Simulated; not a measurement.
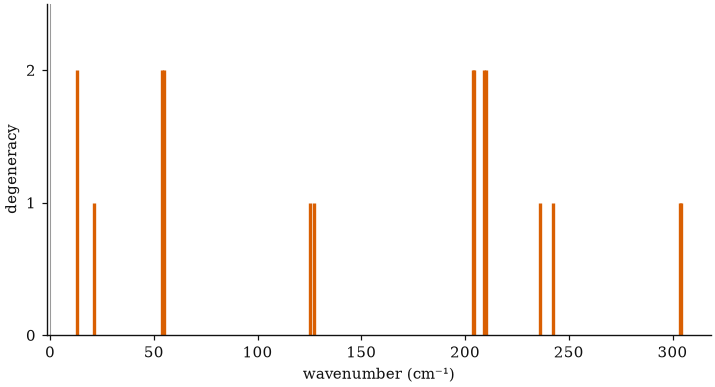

The picture above shows the zone-centre optical phonon frequencies (the three acoustic modes are left out) for GaSe, space group P-6m2 (No. 187).

The given structure:
```
Ga Se
1.0
     3.74715    0.00000    0.00000
    -1.87358    3.24513    0.00000
     0.00000    0.00000   16.33782
Ga Se
4 4
Direct
  0.33333 0.66667 0.42556
  0.33333 0.66667 0.57444
  0.00000 0.00000 0.07443
  0.00000 0.00000 0.92557
  0.66667 0.33333 0.14615
  0.66667 0.33333 0.85385
  0.00000 0.00000 0.35385
  0.00000 0.00000 0.64615
```

Computed with an electronic-structure code: harmonic phonon frequencies at the zone centre with atoms at rest in the given cell, without the long-range term of polar modes, the three translations left out, imaginary frequencies are negative; plane waves with PAW datasets, Γ-centred k mesh. Level: PBEsol, no spin polarisation.

| setting | value |
| --- | --- |
| wave cutoff | 420 eV |
| k mesh | 12×12×2 |
| occupations | fixed |
| pressure | 0 GPa |
| phonon method | linear response |

Are there unstable modes?

Answer. No frequency is imaginary, so the structure is stable to these displacements (zone-boundary modes weren't tested here).

What is the highest frequency?

Answer. The highest mode lies at 304.0 cm⁻¹ (without the field of polar modes).

List the optical modes with their degeneracies.

Answer. 12.9 (×2), 21.3, 53.9 (×2), 54.8 (×2), 125.4, 127.2, 203.6 (×2), 204.4 (×2), 209.2 (×2), 209.9 (×2), 236.0, 242.2, 303.7, 304.0 cm⁻¹.

Caveats: response not fully shown to be converged on the k mesh.

The PBEsol phonon run behind this needed 43 min of wall time on 2 threads of Arm Neoverse N1, with a peak memory of 4.4 GiB. Command: `dft run input.yaml --threads 2 --pin off --max-ram 7168MiB --backend cpu --events-out ev --progress --plain --runs-dir out`. The host was shared with other jobs. The program was a development build.
